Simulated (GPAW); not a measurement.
# AlGaP2 (P-4m2) in GPAW: equation of state

How stiff is AlGaP2 in PBE, and what volume does it want? The cell is scaled to several volumes.

All numbers are computed with GPAW 26.7.0; they aren't measurements. Logs are shortened: lines on timing, memory, paths and dates and some standing lists are left out, and cuts for length are marked. The log counts tension as positive stress, the text compression.

**1. The crystal as given**

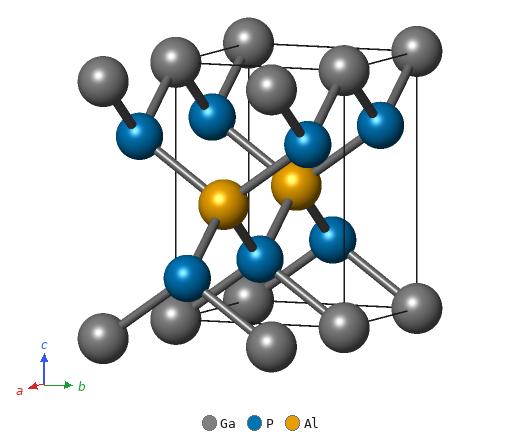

The structure, seen slightly off an axis (gallium grey, phosphorus blue, aluminium amber).

The cell comes from a database or a generator and needn't be the stable form of this composition.

**2. Equation of state, PBE**

File run.py:

```python
from ase import Atoms
from ase.eos import EquationOfState
from ase.io import Trajectory
from ase.units import GPa
from gpaw import GPAW, PW

atoms = Atoms(['Ga', 'P', 'P', 'Al'],
              cell=[[3.86549234, 0.0, 0.0],
                    [0.0, 3.86549234, 0.0],
                    [0.0, 0.0, 5.45560781]],
              scaled_positions=[[0.0, 0.0, 0.0],
                                [0.5, 0.0, 0.7496088],
                                [0.0, 0.5, 0.2503912],
                                [0.5, 0.5, 0.5]],
              pbc=True)

traj = Trajectory('eos.traj', 'w')
volumes, energies = [], []
for x in [0.94, 0.96, 0.98, 1.0, 1.02, 1.04, 1.06]:
    a = atoms.copy()
    a.set_cell(atoms.cell * x**(1 / 3), scale_atoms=True)
    calc = GPAW(mode=PW(600),
                xc='PBE',
                kpts={'size': (7, 7, 5), 'gamma': True},
                occupations={'name': 'fermi-dirac', 'width': 0.05},
                nbands=18,
                convergence={'density': 1e-05, 'energy': 1e-05},
                maxiter=150,
                txt=f'eos-{x:.2f}.txt')
    a.calc = calc
    energies.append(a.get_potential_energy(force_consistent=True))
    volumes.append(a.get_volume())
    p = -a.get_stress()[:3].mean() / GPa
    calc.write(f'eos-{x:.2f}.gpw')
    traj.write(a)
    print(f'{x:.2f} {volumes[-1]:10.4f} A^3 {energies[-1]:14.6f} eV {p:9.3f} GPa', flush=True)

v0, e0, B = EquationOfState(volumes, energies, eos='birchmurnaghan').fit()
print(f'V0 = {v0:.4f} A^3, E0 = {e0:.6f} eV, B0 = {B / GPa:.2f} GPa')
```

Potentials or basis: GPAW PAW data sets (gpaw-data 1.2.1), pw.

The run is started by

```
> OMP_NUM_THREADS=1 python run.py
```

The program printed:

```text
__  _  _
 | _ |_)|_||  |
 |__||  | ||/\| - 26.7.0

Input parameters:
  mode=PW(ecut=600.0),
  convergence={'density': 1e-05, 'energy': 1e-05},
  kpts=MonkhorstPack(size=(7, 7, 5), gamma=True),
  maxiter=150,
  nbands=18,
  occupations=Occupations(name='fermi-dirac', width=0.05),
  xc=XC(name='PBE')

Diagonalizing LCAO Hamiltonian
Converting LCAO to pw mode
   .--------.
  /|        |
 * |        |
 | |        |
 | | P      |
 | |  Al    |
 |P|        |
 | .--------.
 |/        /
 Ga-------*

Atoms  # Å, Bohr magnetons
|   | symbol |        x |        y |        z |    initial magnetic moments |
|---|--------|----------|----------|----------|-----------------------------|
| 0 |     Ga | 0.000000 | 0.000000 | 0.000000 | ( 0.0000,  0.0000,  0.0000) |
| 1 |      P | 1.893291 | 0.000000 | 4.006088 | ( 0.0000,  0.0000,  0.0000) |
| 2 |      P | 0.000000 | 1.893291 | 1.338150 | ( 0.0000,  0.0000,  0.0000) |
| 3 |     Al | 1.893291 | 1.893291 | 2.672119 | ( 0.0000,  0.0000,  0.0000) |

Unit cell  # Å
| periodic |        x |        y |        z |  lengths |    angles |
|----------|----------|----------|----------|----------|-----------|
|      yes | 3.786583 | 0.000000 | 0.000000 | 3.786583 | 90.000000 |
|      yes | 0.000000 | 3.786583 | 0.000000 | 3.786583 | 90.000000 |
|      yes | 0.000000 | 0.000000 | 5.344238 | 5.344238 | 90.000000 |

Number of symmetries: 8
Symmetry operations  # r_c * U_cc + t_c -> r_c
|   | kind |            matrix            |
|---|------|------------------------------|
| 0 |  E   |  1, 0, 0,  0, 1, 0,  0, 0, 1 |
| 1 |  σ   |  1, 0, 0,  0,-1, 0,  0, 0, 1 |
| 2 |  C2  |  0, 1, 0,  1, 0, 0,  0, 0,-1 |
| 3 |  S4  |  0, 1, 0, -1, 0, 0,  0, 0,-1 |
| 4 |  S4  |  0,-1, 0,  1, 0, 0,  0, 0,-1 |
| 5 |  C2  |  0,-1, 0, -1, 0, 0,  0, 0,-1 |
| 6 |  σ   | -1, 0, 0,  0, 1, 0,  0, 0, 1 |
| 7 |  C2  | -1, 0, 0,  0,-1, 0,  0, 0, 1 |

BZ-sampling:
  Number of BZ points: 245
  Number of IBZ points: 30

  Monkhorst-Pack size: [7, 7, 5]
  Monkhorst-Pack shift: [0, 0, 0]

K-points  # in reciprocal-cell coordinates
|     |                                coordinates |     weight |
|-----|--------------------------------------------|------------|
|   0 | (  0.00000000,   0.00000000,   0.00000000) | 0.00408163 |
|   1 | (  0.00000000,   0.00000000,   0.20000000) | 0.00816327 |
|   2 | (  0.00000000,   0.00000000,   0.40000000) | 0.00816327 |
|   3 | (  0.14285714,   0.00000000,   0.00000000) | 0.01632653 |
|   4 | (  0.14285714,   0.00000000,   0.20000000) | 0.03265306 |
|   5 | (  0.14285714,   0.00000000,   0.40000000) | 0.03265306 |
|   6 | (  0.14285714,   0.14285714,   0.00000000) | 0.01632653 |
|   7 | (  0.14285714,   0.14285714,   0.20000000) | 0.03265306 |
|   8 | (  0.14285714,   0.14285714,   0.40000000) | 0.03265306 |
|   9 | (  0.28571429,   0.00000000,   0.00000000) | 0.01632653 |
| ... |                                            |            |
|  29 | (  0.42857143,   0.42857143,   0.40000000) | 0.03265306 |

Plane wave coefficients: 2583
Cutoff: 600.0 eV

Spin-components: 1 (collinear spins)
Bands:           18
Projectors:      20
Spin-degeneracy: 2
Datatype:        complex128

Parallelization:
  kpt:    1
  domain: 1
  band:   1

Density:
  Valence electrons: 16.0
  Components: 1
  Grid points: [24 24 32]
  Charge: 0.0  # |e|

Potential:
  Grid points: [24 24 32]

species:
  Ga:
    name:    Gallium
    Z:       31.0
    valence: 3
    core:    28
    charge:  0.0  # [|e|]
    compensation charges:
      type: gauss
      rc: 0.37  # [Å]
      lmax: 2
    cutoffs:
      filter: 2.06  # [Å]
      core: 4.17  # [Å]
    projectors
    | kind |    occ | energy [eV] | rcut [Å] |
    |------|--------|-------------|----------|
    |   4s |  2.000 |      -8.945 |    1.164 |
    |   4p |  1.000 |      -2.580 |    1.164 |
    |    s |        |      18.266 |    1.164 |
    |    p |        |      24.631 |    1.164 |
    |    d |        |       0.000 |    1.164 |

    Using partial waves for Ga as LCAO basis

  P:
    name:    Phosphorus
    Z:       15.0
    valence: 5
    core:    10
    charge:  0.0  # [|e|]
    compensation charges:
      type: gauss
      rc: 0.30  # [Å]
      lmax: 2
    cutoffs:
      filter: 1.69  # [Å]
      core: 1.81  # [Å]
    projectors
    | kind |    occ | energy [eV] | rcut [Å] |
    |------|--------|-------------|----------|
    |   3s |  2.000 |     -13.968 |    0.953 |
    |   3p |  3.000 |      -5.506 |    0.953 |
    |    s |        |      13.244 |    0.953 |
    |    p |        |      21.705 |    0.953 |
    |    d |        |       0.000 |    0.953 |

    Using partial waves for P as LCAO basis

  Al:
    name:    Aluminium
    Z:       13.0
    valence: 3
    core:    10
    charge:  0.0  # [|e|]
    compensation charges:
      type: gauss
      rc: 0.34  # [Å]
      lmax: 2
    cutoffs:
      filter: 1.91  # [Å]
      core: 2.36  # [Å]
    projectors
    | kind |    occ | energy [eV] | rcut [Å] |
    |------|--------|-------------|----------|
    |   3s |  2.000 |      -7.753 |    1.085 |
    |   3p |  1.000 |      -2.712 |    1.085 |
    |    s |        |      19.459 |    1.085 |
    |    p |        |      24.499 |    1.085 |
    |    d |        |       0.000 |    1.085 |

    Using partial waves for Al as LCAO basis

Reference energy: -78093.922111  # eV

eigensolver:
  PPCG
  Converge bands: occupied
  niter=2

density mixing:
  MSR1-Mixer
  Pratt-step length: 0.05
  Maximum mixing coefficient: 0.75
  Old densities: 10
  SVD Regularization: 0.005
  Good broyden scale: 1.0
  Trust region scale: 1.0
  Backstep threshold: 4.0
  History deletion threshold: 6.0
  Fourier metric: weight=20.0, sigma=0.015

occupation numbers:
  Fermi-Dirac:
    width: 0.0500  # eV

poisson solver:
  ecut: 4800.0  # eV

xc functional:
  name: PBE with 2 nearest neighbor stencil

convergence criteria:
- Maximum integral of absolute [dens]ity change: 1e-05 electrons / valence electron
- Maximum [total energy] change in last 3 cyles: 1e-05 eV / valence electron
- Maximum integral of absolute [eigenst]ate change: 4e-08 eV^2 / valence electron
maximum number of iterations: 150

SCF iterations
|iter     | |      energy | eigst |  dens |
|---------|-|-------------|-------|-------|
|iter:   1| |  -19.649139 | -0.19 |       |
|iter:   2| |  -19.560963 | -2.19 | -0.80 |
|iter:   3| |  -19.172312 | -1.65 | -0.83 |
|iter:   4| |  -19.174271 | -3.05 | -1.48 |
|iter:   5| |  -19.173829 | -3.82 | -1.97 |
|iter:   6| |  -19.173621 | -4.80 | -2.44 |
|iter:   7| |  -19.173654 | -6.11 | -2.95 |
|iter:   8| |  -19.173655c| -7.70c| -3.87 |
|iter:   9| |  -19.173655c| -7.53c| -4.35 |
|iter:  10| |  -19.173655c| -8.67c| -5.33c|

Converged in 10 steps
Energy contributions relative to reference atoms: (reference = -78093.922111)

Energy contributions:
  Kinetic:          52.775793
  Coulomb:         -45.463596
  Zero:             -0.009594
  External:          0.000000
  Xc:              -26.476257
  Entropy:          -0.000000
  Spinorbit:         0.000000
  ----------------------------
  Free energy:     -19.173655
  Extrapolated:    -19.173655

dipole moment: (-19.866012, -19.866012, -13.606697)  # |e|*Ang

Fermi level: 5.929
Eigenvalues  # (at kpt = [0.000, 0.000, 0.000])
| band index |      eig [eV] | occ [0-2] |
|------------|---------------|-----------|
|          0 |        -7.217 |     2.000 |
|          1 |        -4.396 |     2.000 |
|          2 |        -1.060 |     2.000 |
|          3 |         2.617 |     2.000 |
|          4 |         2.617 |     2.000 |
|          5 |         5.114 |     2.000 |
[... 8 lines left out ...]
|         14 |        14.376 |     0.000 |
|         15 |        14.509 |     0.000 |
|        ... |               |           |
|         17 |        16.566 |     0.000 |

Gap: 1.537 eV
Transition (v -> c):
  (s=0, k=0, n=7, [0.00, 0.00, 0.00]) -> (s=0, k=27, n=8, [0.43, 0.43, 0.00])
Direct/indirect transitions are different
Direct gap: 1.575 eV
Transition at: (s=0, k=0, n=7, [0.00, 0.00, 0.00])

Stress tensor  # eV/Ang^3
|         x |         y |         z |
|-----------|-----------|-----------|
| -0.061001 |  0.000000 |  0.000000 |
|  0.000000 | -0.061001 |  0.000000 |
|  0.000000 |  0.000000 | -0.061114 |

# Writing to eos-0.94.gpw (mode='')
```

Run time: 2.5 min. Hardware: 1 thread of Arm Neoverse V2, shared host; peak memory 0.29 GiB.

Results:

| Quantity | Value |
| --- | --- |
| Equilibrium volume | 21.12 Å³/atom |
| Bulk modulus at fixed shape and positions | 81 GPa |
| Pressure derivative of the bulk modulus | 4.3 |

Energy against volume, from the lowest point:
| volume (Å³/atom) | energy (meV/atom) |
| --- | --- |
| 19.157 | 55.01 |
| 19.564 | 33.26 |
| 19.972 | 17.45 |
| 20.379 | 6.97 |
| 20.787 | 1.32 |
| 21.195 | 0.00 |
| 21.602 | 2.59 |

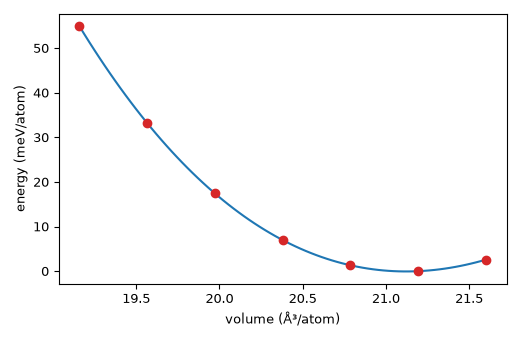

E(V) and its fit.

Caveat: the data sets keep Ga 3d, Li 1s and Be 1s frozen, and some such compounds lay over 1.5 % in volume off other programs; the cell was scaled at fixed shape and fractional positions, which overstates the stiffness of a crystal with free parameters, most of all of layers and chains.
